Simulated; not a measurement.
Here is a crystal structure:

```cif
data_structure
_symmetry_space_group_name_H-M 'P 1'
_symmetry_Int_Tables_number 1
_cell_length_a 3.0310
_cell_length_b 4.1723
_cell_length_c 8.3634
_cell_angle_alpha 90.000
_cell_angle_beta 90.000
_cell_angle_gamma 90.000
_cell_volume 105.76
loop_
_atom_site_label
_atom_site_type_symbol
_atom_site_fract_x
_atom_site_fract_y
_atom_site_fract_z
_atom_site_occupancy
Al1 Al 0.50000 0.00000 0.24967 1
Al2 Al 0.50000 0.50000 0.50000 1
Ru1 Ru 0.00000 0.50000 0.73995 1
Ni1 Ni 0.00000 0.00000 0.50000 1
Al3 Al 0.50000 0.00000 0.75033 1
Al4 Al 0.50000 0.50000 0.00000 1
Ru2 Ru 0.00000 0.50000 0.26005 1
Ru3 Ru 0.00000 0.00000 0.00000 1
```

> What would you see if this were drawn?

Composition: Al4NiRu3. The atoms follow space group Pmmm (No. 47); the Bravais lattice is primitive orthorhombic. One cell contains 4 Al, 1 Ni, 3 Ru, 8 atoms in all.

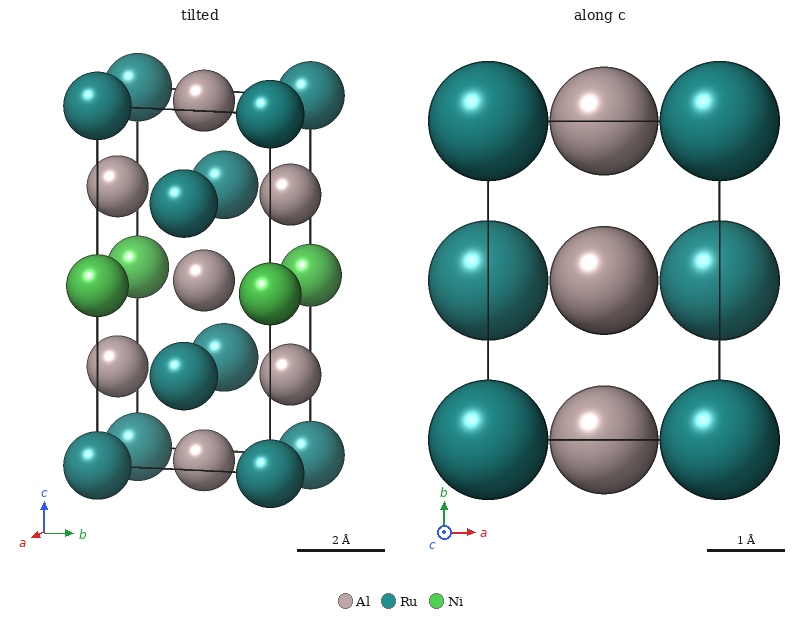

The image is a spheres-only drawing of a crystal, viewed slightly off an axis and along the c axis. The conventional unit cell is outlined; an atom on or near a face, edge or corner is repeated at each equivalent position.

Source of the structure: a structure based on an entry of the Crystallography Open Database. The geometry was optimised with DFT PBE, scalar-relativistic, plane waves, PAW.

Time and hardware: the PBE cell relaxation behind this (8 atoms in its input) took 38 s of wall time on 2 threads of AMD EPYC 9R45 (Zen 5), with a peak memory of 0.75 GiB. Launch command: `dft run input.yaml --threads 2 --pin off --max-ram 5120MiB --backend cpu --events-out ev --progress --plain --runs-dir out`. The host was shared, and the program was a development build.
